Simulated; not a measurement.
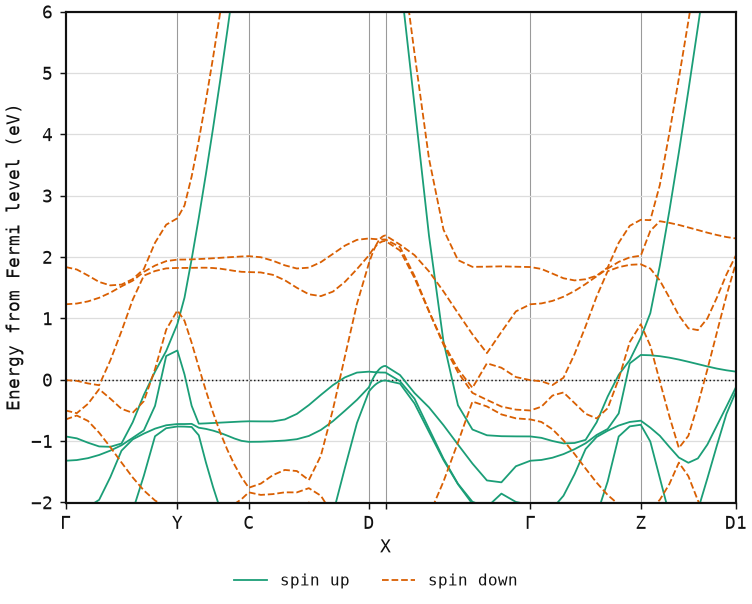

Band structure. Energies are counted from the Fermi level. The path runs straight from each named point to the next.

Calculation on Fe, space group Fmmm, close to I4/mmm, 1 atom in the primitive cell; a = 2.76 Å, b = 2.47 Å, c = 2.45 Å, α = 68.26°, β = 56.19°, γ = 55.55°.

Computed with an electronic-structure code: PBEsol, all-electron LAPW, inner shells corrected to Dirac's equation, collinear spin, ferromagnetic start, no spin-orbit coupling, 13×13×13 k mesh, Fermi-Dirac smearing of 0.05 eV.

**Metal, semiconductor or insulator?**

A metal: bands cross the Fermi level along this path.

The run ends ferromagnetic, with 2.17 μB a cell. The cell is at −11 GPa in this functional. Bands are joined in order of energy, so crossings between the computed points show as kinks or gaps. In reduced coordinates of the cell that was run, Y is (0.5, 0, 0.5), C is (0.5, 0.246, 0.746), D is (0.074, 0.5, 0.574), X is (0, 0.5, 0.5), Z is (0.5, 0.5, 0) and D1 is (0.926, 0.5, 0.426).

Cost: the PBEsol band structure behind this needed 25 s of wall time on 2 threads of Arm Neoverse V2, with a peak memory of 0.6 GiB. The command was `dft run input.yaml --threads 2 --pin off --max-ram 6144MiB --backend cpu --events-out ev --progress --plain --runs-dir out`. The host was shared with other jobs. The program was a development build.
